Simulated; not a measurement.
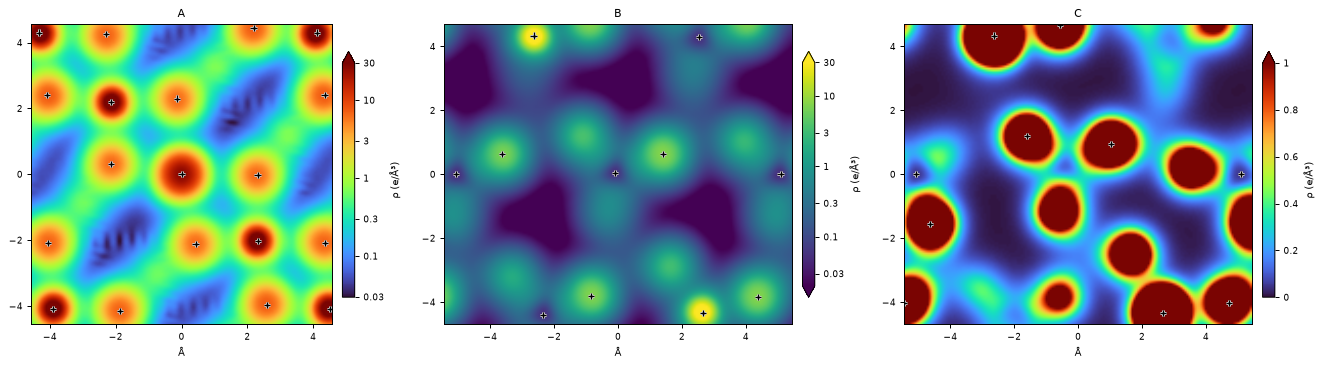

The valence electron density of 3 systems, each on a plane through atoms (crosses mark nuclei in the plane).

Theory: DFT PBEsol, scalar-relativistic, plane waves, PAW.

System 1: GaSi7O16 (cell with a defect), the (111) plane of the calculation cell. Spin-polarised.

System 2: GdSi7O16 (cell with a defect), the (111) plane of the calculation cell. Spin-polarised.

```cif
data_structure
_symmetry_space_group_name_H-M 'P 1'
_symmetry_Int_Tables_number 1
_cell_length_a 7.0453
_cell_length_b 7.0453
_cell_length_c 7.3354
_cell_angle_alpha 90.000
_cell_angle_beta 90.000
_cell_angle_gamma 90.000
_cell_volume 364.10
loop_
_atom_site_label
_atom_site_type_symbol
_atom_site_fract_x
_atom_site_fract_y
_atom_site_fract_z
_atom_site_occupancy
Gd1 Gd 0.50000 0.00000 0.50000 1
Si1 Si 0.50000 0.50000 0.08046 1
Si2 Si 0.00000 0.50000 0.50000 1
Si3 Si 0.00000 0.00000 0.91954 1
Si4 Si 0.19967 0.21345 0.23247 1
Si5 Si 0.28655 0.69967 0.76753 1
Si6 Si 0.80033 0.78655 0.23247 1
Si7 Si 0.71345 0.30033 0.76753 1
O1 O 0.25687 0.01804 0.33001 1
O2 O 0.33189 0.59966 0.96226 1
O3 O 0.94506 0.67373 0.36658 1
O4 O 0.84225 0.10745 0.79415 1
O5 O 0.09966 0.16811 0.03774 1
O6 O 0.17373 0.55494 0.63342 1
O7 O 0.60745 0.65775 0.20585 1
O8 O 0.51804 0.24313 0.66999 1
O9 O 0.39255 0.34225 0.20585 1
O10 O 0.48196 0.75687 0.66999 1
O11 O 0.90034 0.83189 0.03774 1
O12 O 0.82627 0.44506 0.63342 1
O13 O 0.05494 0.32627 0.36658 1
O14 O 0.15775 0.89255 0.79415 1
O15 O 0.74313 0.98196 0.33001 1
O16 O 0.66811 0.40034 0.96226 1
```

System 3: CdGa15O24 (cell charge −1, with a compensating background) (cell with a defect), the (110) plane of the calculation cell. 

```cif
data_structure
_symmetry_space_group_name_H-M 'P 1'
_symmetry_Int_Tables_number 1
_cell_length_a 7.5406
_cell_length_b 7.6536
_cell_length_c 8.4206
_cell_angle_alpha 72.477
_cell_angle_beta 75.384
_cell_angle_gamma 67.306
_cell_volume 422.39
loop_
_atom_site_label
_atom_site_type_symbol
_atom_site_fract_x
_atom_site_fract_y
_atom_site_fract_z
_atom_site_occupancy
Cd1 Cd 0.63889 0.67248 0.65489 1
Ga1 Ga 0.90473 0.41425 0.41200 1
Ga2 Ga 0.15266 0.16222 0.16568 1
Ga3 Ga 0.39901 0.91581 0.91720 1
Ga4 Ga 0.60016 0.08478 0.08619 1
Ga5 Ga 0.84592 0.83353 0.83757 1
Ga6 Ga 0.09986 0.58445 0.58744 1
Ga7 Ga 0.34881 0.33108 0.33715 1
Ga8 Ga 0.46716 0.71166 0.32545 1
Ga9 Ga 0.71678 0.46650 0.08120 1
Ga10 Ga 0.96795 0.21478 0.82973 1
Ga11 Ga 0.20938 0.96923 0.58273 1
Ga12 Ga 0.78797 0.03589 0.42028 1
Ga13 Ga 0.03366 0.78300 0.17102 1
Ga14 Ga 0.27477 0.52820 0.92661 1
Ga15 Ga 0.52960 0.27483 0.67225 1
O1 O 0.48378 0.47366 0.76691 1
O2 O 0.74601 0.24566 0.50577 1
O3 O 0.00362 0.98884 0.25692 1
O4 O 0.24737 0.74063 0.00405 1
O5 O 0.75051 0.26098 0.99296 1
O6 O 0.99528 0.00729 0.74746 1
O7 O 0.26253 0.75295 0.50065 1
O8 O 0.49660 0.50477 0.24117 1
O9 O 0.40824 0.93625 0.15351 1
O10 O 0.65515 0.69518 0.91908 1
O11 O 0.93335 0.41977 0.64223 1
O12 O 0.16042 0.18235 0.39990 1
O13 O 0.86049 0.82266 0.59587 1
O14 O 0.09371 0.56448 0.34577 1
O15 O 0.33857 0.31061 0.10428 1
O16 O 0.58915 0.06291 0.85274 1
O17 O 0.06270 0.59256 0.82489 1
O18 O 0.32250 0.35323 0.56274 1
O19 O 0.57494 0.09624 0.31950 1
O20 O 0.82454 0.85603 0.06599 1
O21 O 0.17700 0.15317 0.93504 1
O22 O 0.40674 0.94571 0.68297 1
O23 O 0.69691 0.65489 0.39237 1
O24 O 0.93259 0.39648 0.17982 1
```

Match each panel to its system.

Panel A is system 3, CdGa15O24: the plane holds Cd, Ga and O. Panel B is system 1, GaSi7O16: the plane holds Ga, Si and O. Si–O (1.62 Å): the density is about 1.2 e/Å³ at the midpoint. Panel C is system 2, GdSi7O16: the plane holds Gd, Si and O. Si–O (1.61 Å): ρ at the midpoint is about 1.2 e/Å³.

Cost: 3 timed runs behind this (PBEsol relaxation; inputs of 24 to 40 atoms) took 21 to 42 s of wall time each, on 8 threads of Arm Neoverse V1 or Arm Neoverse V2. Launch command: `dft run input.yaml --threads 8 --pin off --max-ram 16384MiB --backend cpu --events-out ev --progress --plain --runs-dir out`. The hosts were shared, and the program was a development build.
